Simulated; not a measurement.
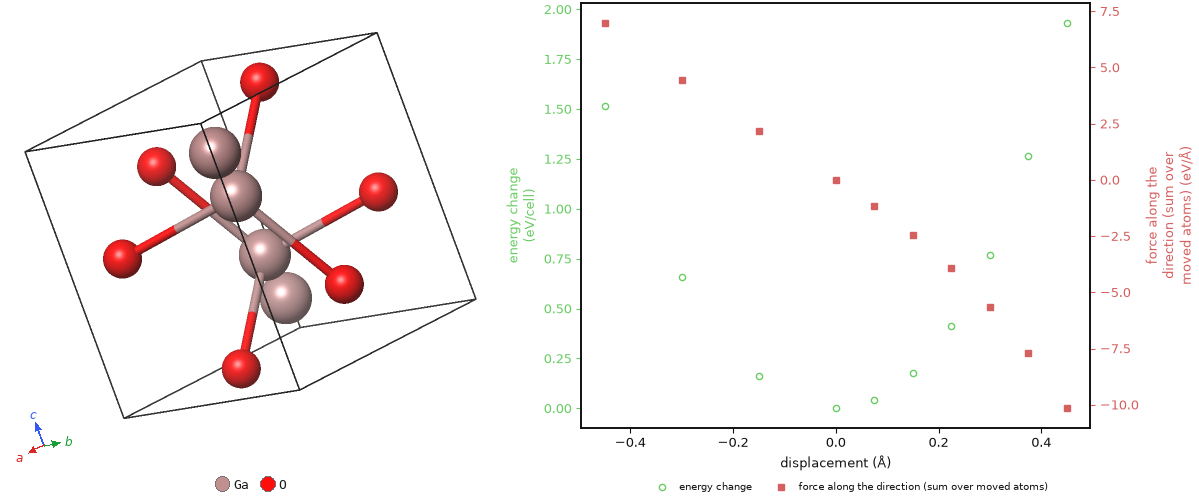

Energy change and force along the direction (sum over moved atoms) against displacement for Ga₂O₃, space group R-3c (No. 167). The cell is drawn beside the plot.

The energy rises on both sides of the starting structure, which is therefore the lowest of these points. The energy change is 1.51 eV/cell at displacement −0.450 Å and 1.93 eV/cell at 0.450 Å; the lowest computed point is at displacement 0.000 Å (0.00 eV/cell). The force along the direction (sum over moved atoms) falls from 7.0 eV/Å at displacement −0.450 Å to −10.2 eV/Å at 0.450 Å, and changes sign near 0.00 Å. The harmonic force constant k (E = k x²/2 near the start) is 14.9 eV/Å².

How it was computed, with an electronic-structure code: one atom of a crystal moved along a line, all else fixed, by plane-wave density functional theory with PAW datasets, free energies less that of the undisturbed cell; scalar-relativistic. Level: PBE, no spin polarisation.

- wave cutoff: 420 eV
- k mesh: 6×6×6
- occupations: Gaussian
- smearing width: 0.05 eV
- k shift: (0, 0, 0) (mesh steps)
- start: relaxed
- moved atom: 1
- direction: (0.7071, 0.7071, 0) (Cartesian unit vector)

The given structure:
```xyz
10
Lattice="2.5287 1.4600 4.5410 -2.5287 1.4600 4.5410 0.0000 -2.9199 4.5410" Properties=species:S:1:pos:R:3 pbc="T T T"
Ga    0.0000    0.0000    4.8480
Ga    0.0000    0.0000    1.9635
Ga    0.0000    0.0000    8.7751
Ga    0.0000    0.0000   11.6596
O    -0.9954    1.4600    7.9468
O    -0.7666   -1.5921    7.9468
O     1.7621    0.1321    7.9468
O     0.9954   -1.4600    5.6763
O     0.7666    1.5921    5.6763
O    -1.7621   -0.1321    5.6763
```

Run times: 10 of the runs behind this (PBE single point; inputs of 10 atoms) took 6.6 to 75 s of wall time each (median 57 s), on 2 threads of Arm Neoverse V2 or Intel Xeon at 2.5 GHz (Skylake/Cascade Lake). Launch command: `dft run input.yaml --threads 2 --pin off --max-ram 5120MiB --backend cpu --events-out ev --progress --plain --runs-dir out`. The hosts were shared, so the times are rough. The program was a development build.
